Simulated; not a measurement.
# CaB2 (P6/mmm): notebook

Runs on CaB2. Level: PBE. Tasks: relaxation of the atoms.

Program: an electronic-structure code. These are calculated values, not measurements. Logs are shortened: lines on timing, memory, paths and dates and some standing lists are left out, and cuts for length are marked.

## 1. Starting point

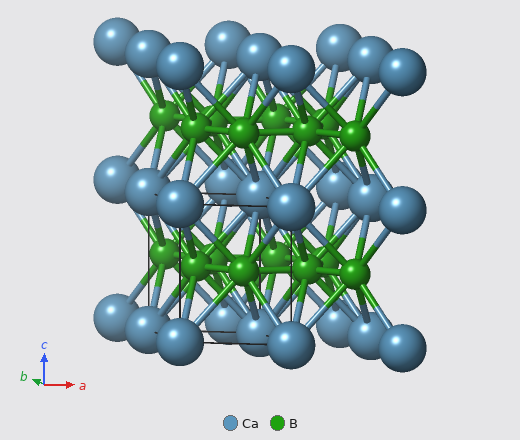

The structure, seen slightly off an axis (calcium blue, boron green).

The cell comes from a database or a generator and needn't be the stable form of this composition.

## 2. Relaxation of the atoms, PBE, 11.73 Å³/atom

The input, input.yaml:

```yaml
crystal:
  lattice:
    - [3.2264302843, 0.0, 0.0]
    - [-1.6132151421, 2.7941705897, 0.0]
    - [0.0, 0.0, 3.90469632]
  atoms:
    - { symbol: Ca, position: [0.0, 0.0, 0.0] }
    - { symbol: B, position: [0.6666666667, 0.3333333333, 0.5] }
    - { symbol: B, position: [0.3333333333, 0.6666666667, 0.5] }
hamiltonian:
  xc: pbe
  pseudopotentials: { kind: paw }
kpoints:
  mp_grid: { grid: [8, 8, 6] }
scf:
  occupations: { method: fermi_dirac, width: 0.05 }
output:
  forces: true
  stress: true
  eigenvalues: true
relax:
  f_tol: 0.01
  max_steps: 40
```

Potentials or basis: built-in PAW.

Command:

```
$ dft run input.yaml --threads 2 --pin off --max-ram 5632MiB --backend cpu --events-out ev --progress --plain --runs-dir out
```

Standard output:

```text
Warning: output.stress: scf.convergence.dr2_threshold = 1e-7 eV (the SCF's general default) is looser than the 3e-10 eV advised for a printed stress (1e-10 eV for each atom of the cell: 3). What an SCF threshold leaves in a stress goes as its square root, and in the free energy as the threshold itself, and one threshold admits the most on a small cell: of the crystals measured, under no hybrid functional and no lock of the moments, on runs that ended without the residual-converged pass, on stresses that held no estimate of that error, the worst erred by over 100 MPa in a component at 1e-7 eV an atom and by under 5 at 1e-10. Every solve of this run answers to scf.convergence.dr2_threshold, and the tensor of one is reported: a single SCF on the reported geometry and on this run's grids (its basis.xc_grid and basis.ecutrho_ratio typed), with scf.convergence.dr2_threshold at 3e-10 eV or tighter, prints it and tightens no other solve. Else set scf.convergence.dr2_threshold to 3e-10 eV or tighter. The threshold is an SCF's pass mark: one that does not reach it within its budget of iterations ends unconverged, or closes short of it on a stop that the run arms, and scf.convergence.dr2_threshold's page says what that costs each kind of run
Warning: RAYON_NUM_THREADS=2 ignored (pool sized by the plan → 2); use --threads N
Engine: dft, aarch64-unknown-linux-gnu
Pseudopotentials: kind: paw
Pseudopotential: Ca, paw, valence charge 10, recommended cutoff 420 eV (normal), Ca.paw
Pseudopotential: B, paw, valence charge 3, recommended cutoff 420 eV (normal), B.paw
Functional definition: PBE
  parameter kappa = 0.804
  parameter beta = 0.06672455060314922
  exchange = pbe_x(kappa = kappa, mu = beta*pi^2/3)
  correlation = pbe_c(beta = beta)
Crystal: 3 atoms, lattice volume = 35.202 Å³
Basis set: ecut = 420 eV, 721 PW (Γ), exchange–correlation on 48×48×54 points (8 copies of the dense FFT grid, shifted against one another)
Bands: 12, of which v1, the nominal top of the filled ones, is band 8 counted from 1 (7 counted from 0)
Symmetry: 24 space group operations
Space group: P6/mmm (ITA 191), of the structure as read, at distance tolerance 3.3e-5 Å
k-points: 40 of 384
Non-local potential: Ca, projectors of the file, l = 0: 3, l = 1: 2, l = 2: 2
Non-local potential: B, projectors of the file, l = 0: 2, l = 1: 2, l = 2: 1
PAW form: soft (Blöchl's): semilocal exchange-correlation on the pseudo side does not see the compensation charge
PAW one-centre angular grid: Ca, 110 points (default); XC on 64 Gauss nodes
PAW one-centre angular grid: B, 110 points (default); XC on 64 Gauss nodes
Initial density: superposition of atomic densities (neutral atoms: chi_scale 0, normalization atom), corrected by the library's trained network
Initial wavefunctions: pseudopotential atomic-orbital guess
Functional: x = pbe(κ = 0.804, μ = 0.2195149727645171), c = pbe(β = 0.06672455060314922)
SCF iter   1: F=—  HF=-2129.069132 eV  |F-HF|=—  |Δ(HF+E_count)|=         —  Δρ=4.09e-3  dr2=1.71e-2  ethr=1.77e-3  ⟨swp⟩=6.4  Hψ=3385  notcnv=0
preconditioner: auto → none  [metal: Δε(μ)=0.096 eV  Ē_g=15.460 eV  σ=0.050 eV  W_gap=0.42  n_scr=8 (ndim 8)  ℏωp=23.4 eV  f_vac=0.000  D(μ)=1.22/eV (n_scr^D=8)  sad-step TF]
SCF iter   2: F=—  HF=-2129.066386 eV  |F-HF|=—  |Δ(HF+E_count)|=   2.75e-3  Δρ=1.72e-3  dr2=2.36e-3  ethr=1.07e-4  ⟨swp⟩=1.2  Hψ=816  notcnv=0
SCF iter   3: F=—  HF=-2129.066102 eV  |F-HF|=—  |Δ(HF+E_count)|=   2.84e-4  Δρ=5.32e-4  dr2=2.23e-4  ethr=1.48e-5  ⟨swp⟩=1.8  Hψ=577  notcnv=0
SCF iter   4: F=—  HF=-2129.066077 eV  |F-HF|=—  |Δ(HF+E_count)|=   2.49e-5  Δρ=7.16e-5  dr2=1.43e-6  ethr=1.39e-6  ⟨swp⟩=2.5  Hψ=678  notcnv=0
SCF iter   5: F=—  HF=-2129.066073 eV  |F-HF|=—  |Δ(HF+E_count)|=   4.41e-6  Δρ=2.27e-5  dr2=3.33e-7  ethr=8.91e-9  ⟨swp⟩=2.2  Hψ=759  notcnv=0
SCF iter   6: F=-2129.066073 eV  HF=-2129.066073 eV  |F-HF|=8.06e-9  |Δ(HF+E_count)|=   7.02e-8  Δρ=3.39e-6  dr2=9.89e-9  ethr=6.25e-10  ⟨swp⟩=4.7  Hψ=1916  notcnv=0
SCF 1 converged in 6 iterations: F = -2129.066073 eV  dr2 = 9.89e-9
relax step   1: F+E_penalty+E_count = -2129.06607250 eV  Δ(F+E_penalty+E_count) = +0.000e0 eV  max|allowed force component| = 6.168e-17 eV/Å  Δτ_max = 0.0000 Å  (6 SCF iters, accepted)
SCF converged after 6 iterations
Free energy (F): -2129.066073 eV
Harris-Foulkes:  -2129.066073 eV  (|F-HF|=8.06e-9)
Internal energy: -2129.057280 eV  (E = F + TS)
E sigma→0 (E₀):  -2129.061676 eV
Entropy (-TS):   -0.008792 eV (-2.931 meV/atom)
Fermi energy:    9.674762 eV
--- Per-component energies (eV) ---
  E_band       = -77.347060
  E_kinetic    = 376.069395
  E_local      = -643.077401  (includes V_loc(G=0)·N_el)
  E_nonlocal   = 87.329636
  E_hartree    = 210.498735
  E_xc         = -202.268127
  E_vxc        = -248.617234  (∫ρ·V_xc dr)
  E_paw        = -1015.694062  (= ΣΔE_a)
  E_vpaw       = -70.047780  (= ΣTr[D̂ρ^β])
  E_aug_tail   = -0.000012  (compensation charges beyond the density's cutoff)
  E_ewald      = -941.915444
  E_smearing   = -0.008792  (= −TS)
  E_closure    = -0.000000  (closes the sum)
  Σ components = -2129.066073   (vs F -2129.066073, Δ=0.00e0)
--- Forces (eV/Å), atoms counted from 1 ---
  atom   1  Ca    -0.00000000     0.00000000     0.00000000
  atom   2  B      0.00000000     0.00000000     0.00000000
  atom   3  B     -0.00000000     0.00000000    -0.00000000
  max |Σ_I F_I| component: 3.70e-17 eV/Å
--- Stress (GPa, compression-positive) ---
        1.005519      -0.000000       0.000000
       -0.000000       1.005519       0.000000
        0.000000       0.000000      12.137012
  P = ⅓ Tr σ = 4.7160 GPa (47.160 kbar)
--- Band table (eV; the first three rows and the last of 40) ---
  k-point 0: bands = ["-29.6787", "-10.7228", "-10.4742", "-10.4742", "-0.7724", "8.2275", "9.8800", "9.8800", "10.4592", "15.6208", "15.6208", "16.2223"]
  k-point 1: bands = ["-29.6766", "-10.7788", "-10.4718", "-10.4718", "-0.5147", "7.1555", "10.0151", "10.0151", "11.5640", "15.0042", "15.0042", "15.2246"]
  k-point 2: bands = ["-29.6725", "-10.8872", "-10.4669", "-10.4669", "0.0815", "5.7325", "10.3359", "10.3359", "13.0804", "14.1088", "14.1088", "14.4419"]
  k-point 39: bands = ["-29.5446", "-11.0903", "-10.8795", "-10.6701", "2.9038", "3.8969", "6.5236", "9.2202", "9.3738", "16.0424", "17.0273", "17.1213"]
--- Relaxed structure (1 steps of the walk, 1 accepted, 0 SCFs on fresh bases) ---
  F+E_penalty+E_count = -2129.06607250 eV   max|allowed force component| = 6.168e-17 eV/Å
  atoms:
    - { symbol: Ca, position: [0.0, 0.0, 0.0] }
    - { symbol: B, position: [0.6666666666666666, 0.33333333333333326, 0.5000000000000001] }
    - { symbol: B, position: [0.3333333333333333, 0.6666666666666666, 0.5000000000000001] }
```

It took 0.96 s on 2 threads of Arm Neoverse V1, shared host; peak memory 0.29 GiB.

Results:

* Free energy: -2129.0661 eV
* Pressure after relaxing: 4.7 GPa
* Band gap on the k mesh: none (metal or under the smearing width)

Caveat: the relaxation stopped at its first step, so nothing moved; the thresholds are loose for stress.

## 3. Relaxation of the atoms, PBE, 11.98 Å³/atom

input.yaml, as its differences from that of step 2:

```diff
@@ -4,3 +4,3 @@
     - [-1.6132151421, 2.7941705897, 0.0]
-    - [0.0, 0.0, 3.90469632]
+    - [0.0, 0.0, 3.98604416]
   atoms:
```

Potentials or basis: built-in PAW.

Command:

```
$ dft run input.yaml --threads 2 --pin off --max-ram 5632MiB --backend cpu --events-out ev --progress --plain --runs-dir out
```

Run time: 0.95 s. Hardware: 2 threads of Arm Neoverse V1, shared host; peak memory 0.29 GiB.

It converged, with:

```
Free energy             : -2129.1075 eV
Pressure after relaxing : 2.0 GPa
Band gap on the k mesh  : none (metal or under the smearing width)
```

Caveat: the relaxation stopped at its first step, so nothing moved; the thresholds are loose for stress.
